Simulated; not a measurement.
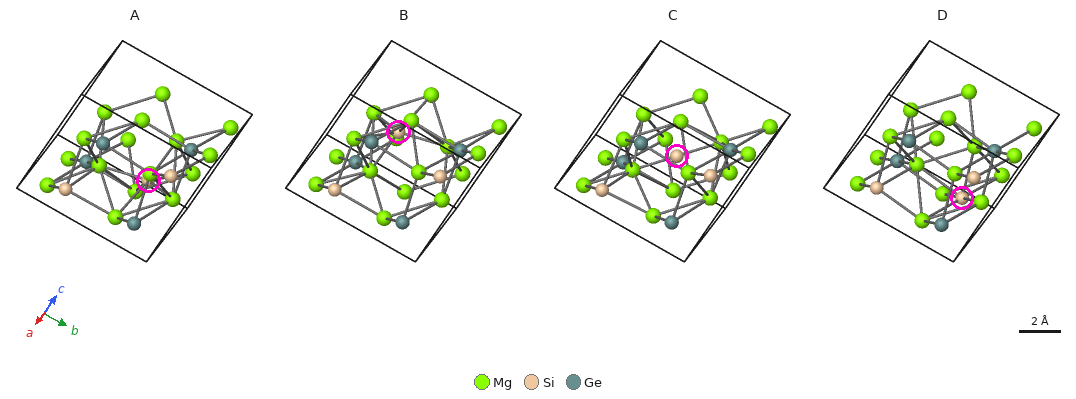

4 geometries from a converged minimum-energy path of a defect cell of composition Mg16Si3Ge4 with a Si vacancy (23 atoms in the cell), shuffled. Style: ball-and-stick. Shown: the reduced simulation cell (origin moved), from a free direction. The moving atom is ringed, with any periodic copies. Lengths and directions refer to the drawn axes. Bonds to atoms that aren't drawn are left out.

All numbers below come from DFT PBE, scalar-relativistic, plane waves, PAW. Settings: plane-wave cutoff 420 eV; k-point mesh 3 × 3 × 3; Gaussian smearing 0.1 eV; 3 movable images; climbing image from the first iteration; force threshold 0.05 eV/Å; iteration limit 60.

Question: Which frame is the top of the path?

Answer: C. In order along the path, whose images run from 0 to 4: D (image 0, 0.00 eV), A (image 1, +1.28 eV), C (image 2, +3.06 eV), B (image 3, +1.28 eV). It is a vacancy jump: a nearby atom moves into the empty site and leaves its own site empty. A Si atom travels furthest, 4.52 Å from end to end, along [0 −1 1], on a straight line. At the highest image its nearest neighbour (Mg) is 2.40 Å away, against 2.75 Å at the start, and the surrounding atoms stand up to 0.83 Å off the mean of their end positions.

Cost: 18 min on 4 threads of Arm Neoverse V1 (shared host), peak memory 4.1 GiB.
